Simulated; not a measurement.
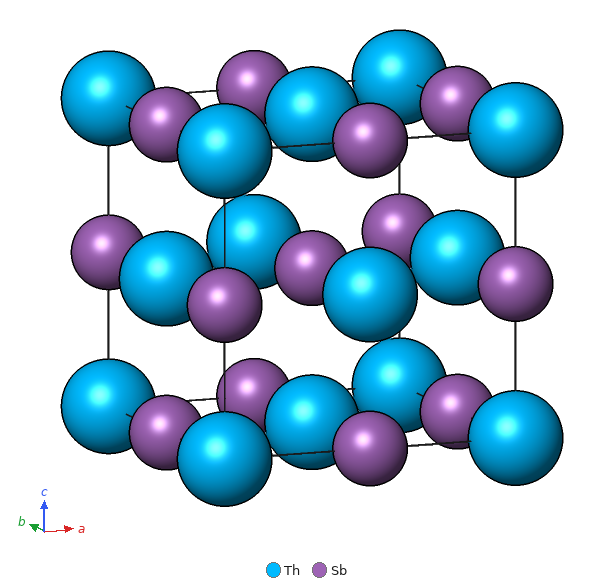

Drawn in the spheres-only manner and seen slightly off an axis. Atoms at the boundary of the conventional unit cell (the box) are drawn once for each face, edge or corner they touch. Cell: a = 6.318 Å, b = 6.318 Å, c = 6.318 Å, α = 90.00°, β = 90.00°, γ = 90.00°.

Description:

- It has the composition ThSb.
- Its lattice is face-centred cubic, its space group Fm-3m (No. 225).
- Its structure type: rock salt (NaCl type).
- The cell has 8 atoms, namely 4 Th, 4 Sb.
- About every Th there are six Sb in an octahedral arrangement at about 3.2 Å. Sb is coordinated by six Th in an octahedral arrangement at about 3.2 Å.

Starting structure: a structure as deposited in the Crystallography Open Database. Earlier steps of the study may have refined or changed the cell and positions. It went into a calculation with the program.

Cost: the run behind this (2 atoms in its input) needed 18 s on one thread (processor not recorded). The program was a development build.
